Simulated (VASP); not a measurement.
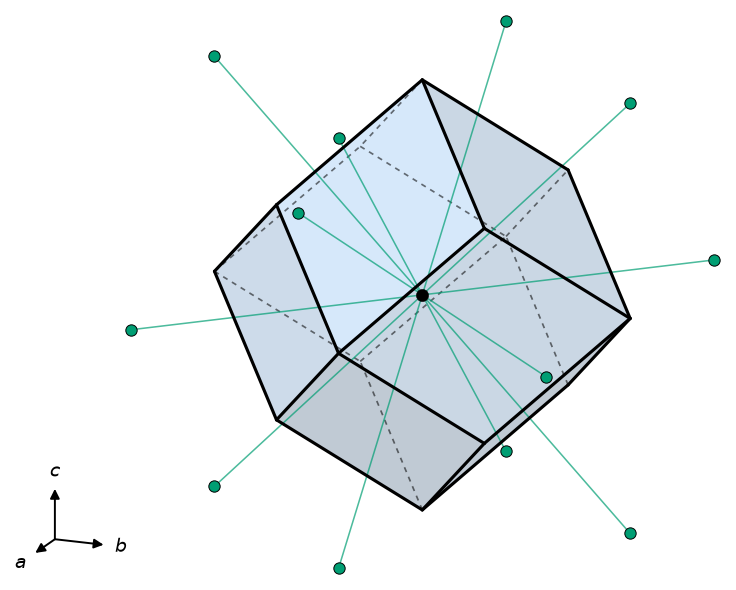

The Wigner–Seitz cell of the crystal's lattice, with lines to the lattice points that define its faces. Crystal: Cs₂NaYCl₆, an entry of the Crystallography Open Database, as set up for an electronic-structure calculation. Geometry calculated from the standardised cell; symmetry tolerance 0.002 Å.

a = 10.740 Å, b = 10.740 Å, c = 10.740 Å, α = 90.00°, β = 90.00°, γ = 90.00°; lattice centring F.

What is the cell's combinatorial type?

Answer. A rhombic dodecahedron: 12 faces (12 with 4 edges), 24 edges, 14 vertices. Its volume is that of the primitive cell, 309.7 Å³.

Which lattice vectors do the faces bisect?

Answer.
| example | length (Å) | faces | edges of each | area (Å²) |
| --- | --- | --- | --- | --- |
| 1/2 a + 1/2 b | 7.59 | 12 | 4 | 20.4 |

Timing: the PBE single point behind this (10 atoms in its input) needed 2.8 min (wall time) on one MPI rank of AMD EPYC 9R14 (Zen 4). Launch command: `mpirun -np 1 vasp_std > vasp.out`. The host was shared with other jobs, which can slow a run.
